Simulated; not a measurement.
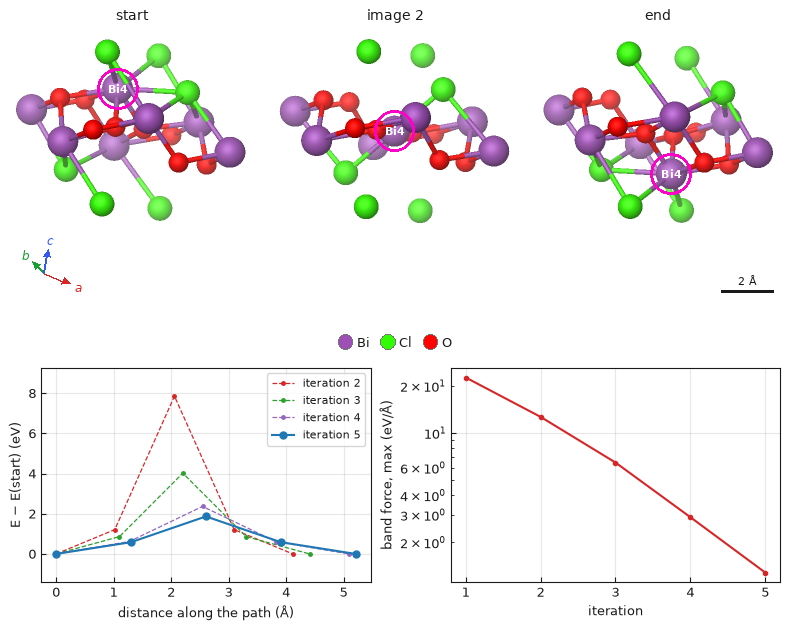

A nudged-elastic-band calculation for a defect cell of composition Bi$_{7}$Cl$_{8}$O$_{8}$ with a Bi vacancy (23 atoms in the cell). Images are numbered from 0 (start) to 4 (end). The plot follows the band through its iterations. A ball-and-stick model of the atoms within 4.8 Å of the middle of the path, seen slightly off an axis. The moving atom is ringed, with any periodic copies. Bonds to atoms that aren't drawn are left out.

The calculation used an electronic-structure code, DFT PBEsol, scalar-relativistic, plane waves, PAW. Set-up: plane-wave cutoff 420 eV; k-point mesh 4 × 4 × 4; Gaussian smearing 0.05 eV; 3 movable images; climbing image from the first iteration; force threshold 0.05 eV/Å; iteration limit 5.

### How did the profile develop, and is the result final?

The result isn't final. The band hadn't converged when the run stopped after 5 iterations. The largest component of the band force went from 23 to 1.3 eV/Å. The barrier read from it is provisional: over the last two iterations the highest image moved from 4.02 eV to 1.87 eV. The first iteration put the highest image at 16.32 eV. The two ends have the same energy, and the highest point, image 2, lies 1.87 eV above the start.

Limits of the set-up: the periodic images lie only 7.8 Å apart, so the values are limited by the cell's size.

Run time: the PBEsol path search behind this (23 atoms in its input) lasted 19 min of wall time on 4 threads of Intel Xeon Platinum 8488C (Sapphire Rapids), with a peak memory of 5.1 GiB. The command was `dft run input.yaml --threads 4 --pin off --max-ram 9216MiB --backend cpu --events-out ev --progress --plain --runs-dir out`. The host was shared, and the program was a development build.
